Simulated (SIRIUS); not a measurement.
# HfN: 7 runs along one coordinate

System: HfN (Fm-3m, 2 atoms in the cell).
Method: Kohn-Sham DFT of a periodic cell, PBEsol, dojo-sr-pbesol-0.4.1-standard, no spin polarisation (SIRIUS 7.10.0).

The 7 runs differ only in the geometry, by an even scaling of the cell at fixed fractional positions. The structure derives from an entry of the Crystallography Open Database.

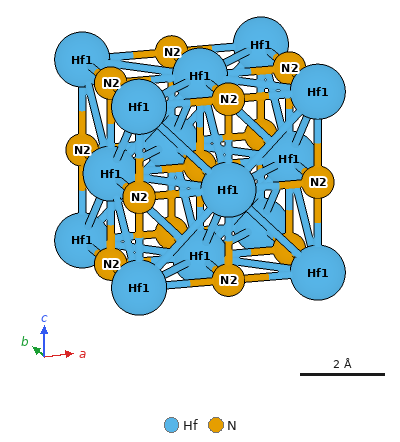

Figure 1. The structure of run 4 (ball-and-stick view of the cell 4 times as large as that of the calculation, set on its symmetry axes, seen slightly off an axis; atoms are numbered from 1 in the order of the input). An atom can appear more than once, as a periodic image.

### Input of run 4
```
{
  "control": {
    "processing_unit": "cpu",
    "verbosity": 2,
    "num_bands_to_print": 16,
    "print_forces": true,
    "print_stress": true
  },
  "parameters": {
    "electronic_structure_method": "pseudopotential",
    "xc_functionals": ["XC_GGA_X_PBE_SOL", "XC_GGA_C_PBE_SOL"],
    "gk_cutoff": 9.2,
    "pw_cutoff": 18.4,
    "ngridk": [10, 10, 10],
    "shiftk": [0, 0, 0],
    "smearing": "fermi_dirac",
    "smearing_width": 0.0018374661,
    "num_bands": 16,
    "num_mag_dims": 0,
    "num_dft_iter": 100,
    "energy_tol": 1e-08,
    "density_tol": 1e-06
  },
  "iterative_solver": {
    "type": "davidson",
    "min_tolerance": 1e-09,
    "tolerance_scale": [0.1, 0.25]
  },
  "mixer": {
    "type": "anderson",
    "beta": 0.7,
    "max_history": 8
  },
  "settings": {
    "tol_ne": 1e-10,
    "pseudo_grid_cutoff": 6.5
  },
  "unit_cell": {
    "lattice_vectors": [
      [0.0, 0.707106781187, 0.707106781187],
      [0.707106781187, 0.0, 0.707106781187],
      [0.707106781187, 0.707106781187, 0.0]
    ],
    "lattice_vectors_scale": 6.0291065658,
    "atom_coordinate_units": "lattice",
    "atom_types": ["Hf", "N"],
    "atom_files": {
      "N": "N.json",
      "Hf": "Hf.json"
    },
    "atoms": {
      "Hf": [
        [0.0, 0.0, 0.0]
      ],
      "N": [
        [0.5, 0.5, 0.5]
      ]
    }
  }
}
```

Command:
```bash
upf_to_json N.upf
upf_to_json Hf.upf
OMP_NUM_THREADS=1 sirius.scf --input=sirius.json --output=out.json --task=0
```

Lattice vectors (Å) and fractional positions of run 4:
```
   0.000000    2.256000    2.256000
   2.256000    0.000000    2.256000
   2.256000    2.256000    0.000000
Hf  0.000000  0.000000  0.000000
N   0.500000  0.500000  0.500000
```

Run 5 has the same physical settings and fractional positions; its lattice vectors (Å) are:
```
   0.000000    2.270941    2.270941
   2.270941    0.000000    2.270941
   2.270941    2.270941    0.000000
```

### Results, with one run withheld

```csv
run,volume per atom (Å³),"free energy per atom, from the lowest run given (meV)",pressure (GPa)
1,10.793,27.64,16.67
2,11.023,8.98,9.47
3,11.252,0.10,3.01
4,11.482,0.00,−2.79
5,11.712,?,?
6,11.941,22.66,−12.68
7,12.171,43.90,−16.89
```

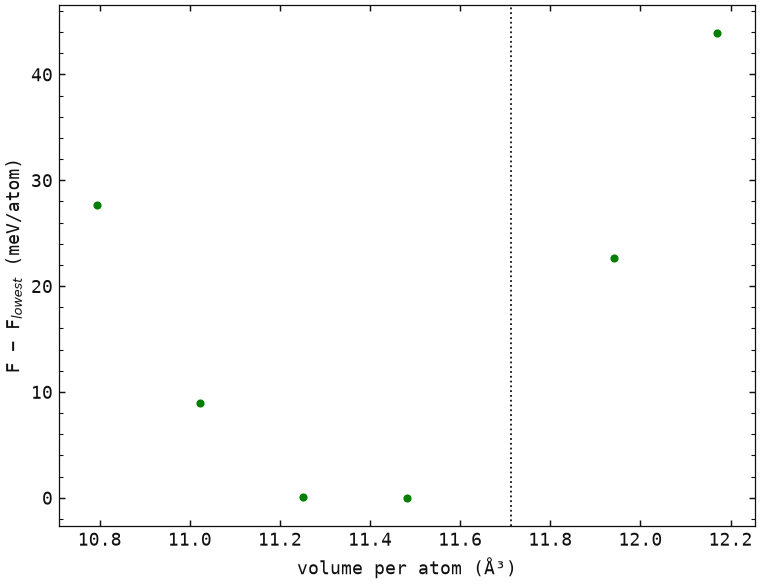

Figure 2. Free energy per atom of the runs given; the dotted line marks run 5.

What should run 5 give?

A cubic polynomial in V^(−2/3) (the Birch–Murnaghan form), fitted to the 6 runs given, misses them by at most 0.02 meV per atom. With x = V^(−2/3) − 0.19712 Å⁻², it reads F = −0.72514 − 777.05 x + 5.8441e+05 x² + 4.9812e+05 x³ (meV per atom). At run 5 it gives 7.82 meV per atom, and the run itself gives 7.79. The slope of the fit gives a pressure −dF/dV of −8.00 GPa there, and the run prints −8.00 GPa. The fit has its minimum at 11.369 Å³ per atom, where V d²F/dV² gives 287 GPa: the bulk modulus at this level, since symmetry fixes the shape and the positions.

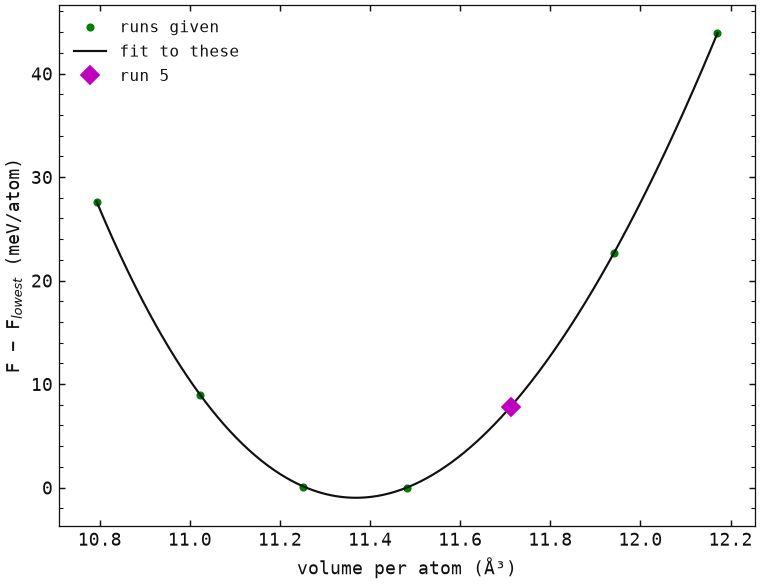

Figure 3. The fit and the withheld run.

### Some lines of the output (run 5)
```
[...]
[find] Free energy (E-TS)             :     -66.85721929 (Ha),    -133.71443858 (Ry)
[find] Efermi                         :       0.67287689
[find] Efermi                         :       0.67287066
[find] Total energy                   :     -66.85697993 (Ha),    -133.71395985 (Ry)
[find] Efermi                         :       0.67287231
[find] Efermi                         :       0.67287190
[find] Efermi                         :       0.67287114
[find] Efermi                         :       0.67287180
[find] Efermi                         :       0.67287247
[find] Total energy                   :     -66.85697993 (Ha),    -133.71395986 (Ry)
[find] Efermi                         :       0.67287202
[find] Efermi                         :       0.67287262
[find] Efermi                         :       0.67287326
[find] Efermi                         :       0.67287362
```

Notes: Spin–orbit coupling is left out, which matters for Hf. The cell holds an odd number of electrons but the run has no spin polarisation.

Timing: 7 timed runs behind this (PBEsol single point; inputs of 2 atoms) needed 50 to 68 s of wall time each (median 55 s), on one thread of Arm Neoverse V1. The hosts were shared with other jobs.
